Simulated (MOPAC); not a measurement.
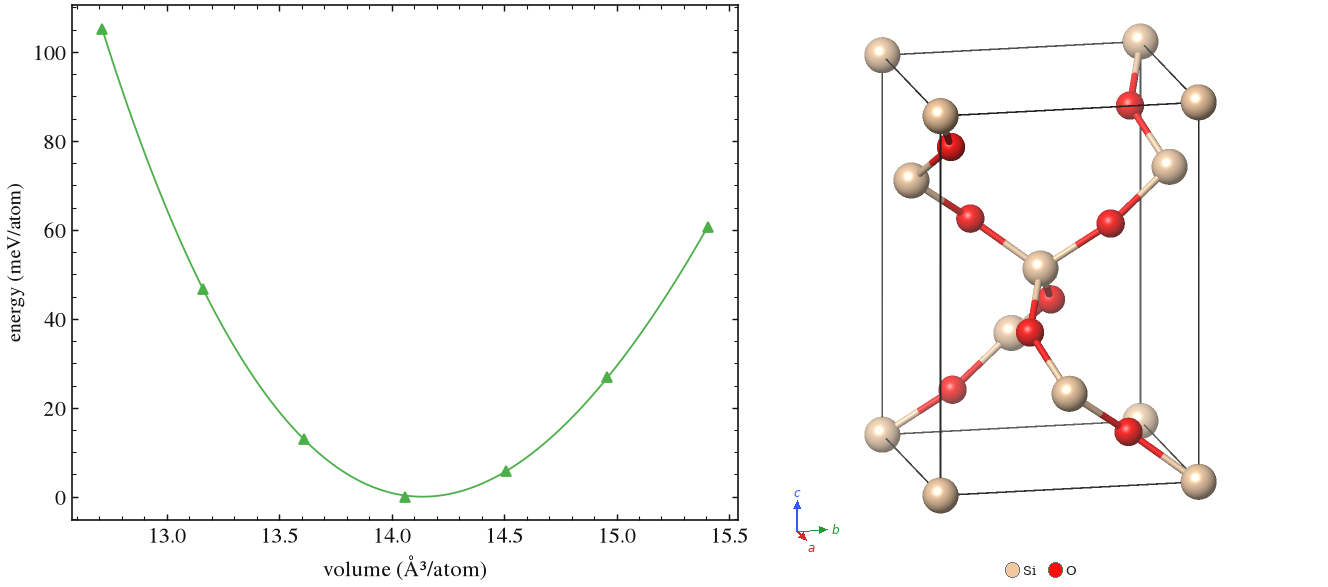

The figure shows the energy against volume for SiO₂, space group I-42d (No. 122). The conventional cell is drawn beside the plot.

Cell as given: a = 5.063 Å, b = 5.063 Å, c = 5.063 Å, α = 121.42°, β = 121.42°, γ = 87.56°; 6 atoms.

How it was computed, with MOPAC 23.2.5: tight-binding or semiempirical theory, no spin polarisation; energies at scaled volumes of the given cell, shape and fractions fixed, counted from the fit's minimum, third-order Birch-Murnaghan fit. Level: PM7.

```json
{"setting": "k mesh", "value": "1×1×1"}
{"setting": "potentials", "value": "the method's own minimal valence basis"}
{"setting": "program settings", "value": "supercell 2,2,3"}
```

Give the values behind the plot as a table.

```tsv
volume (Å³/atom)	energy (meV/atom)
12.71	105
13.16	47
13.61	13
14.06	0
14.51	6
14.96	27
15.41	61
```

Keep in mind: gamma point supercell; shape and atomic fractions are frozen while scaling, which makes layered, chain and framework solids too stiff.

Timing: 8 timed runs behind this needed 5.5 to 40 s of wall time each (median 5.8 s), on one thread of Intel Xeon Platinum 8488C (Sapphire Rapids). Launch command: `mopac SiO2.mop`. The hosts were shared with other jobs, which can slow a run.
